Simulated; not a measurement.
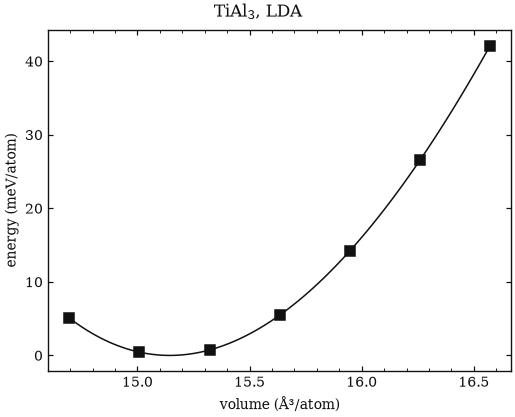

The picture above shows the energy against volume for TiAl₃, space group I4/mmm (No. 139).

Starting cell:
```
CELL_PARAMETERS angstrom
-1.91111 1.91111 4.28067
1.91111 -1.91111 4.28067
1.91111 1.91111 -4.28067
ATOMIC_POSITIONS crystal
Ti 0.00000 0.00000 0.00000
Al 0.25000 0.75000 0.50000
Al 0.75000 0.25000 0.50000
Al 0.50000 0.50000 0.00000
```

Method: plane-wave DFT, no spin polarisation; energies at scaled volumes of the given cell, shape and fractions fixed, counted from the fit's minimum, third-order Birch-Murnaghan fit. Level: LDA.

- k mesh: 10×10×10
- occupations: Fermi–Dirac
- smearing width: 0.05 eV
- potentials: built-in PAW
- wave cutoff: 420 eV
- density cutoff: 1680 eV

This calculation gives: equilibrium volume 15.14 Å³/atom and bulk modulus 117 GPa.

Now the level changes from LDA to PBE. What happens?

The equilibrium volume rises from 15.14 to 15.94 Å³/atom (+5.3 %) and the bulk modulus falls from 117 to 106 GPa (−9.4 %). As usual, the local density approximation binds more tightly than this gradient-corrected functional.

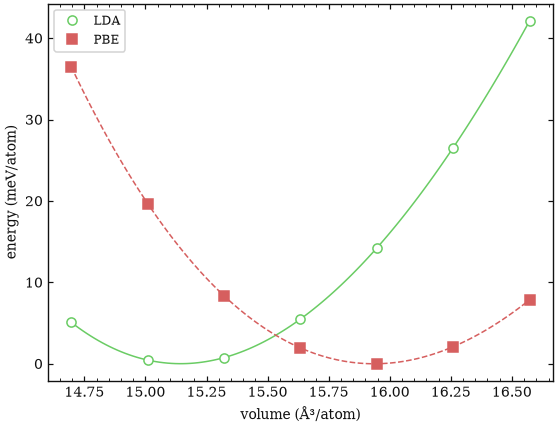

The two results together.

For both, limits of the calculation: the atomic fractions, and in a volume scan the shape, are frozen while scaling, which makes layered, chain and framework solids too stiff.

V0 and the bulk modulus come from third-order Birch–Murnaghan fits.

Wall-clock times with 4 atoms in the input: PBE single point (7 runs), 2.6 to 3.4 s each on 2 threads; LDA single point (7 runs), 5.2 to 9.9 s each on one thread; PBE equation of state, 22 s on 2 threads; LDA equation of state, 50 s on one thread. They ran on Arm Neoverse V2 or Intel Xeon at 2.3 GHz. Each time covers all that its run computed. The hosts were shared with other jobs. The program was a development build.
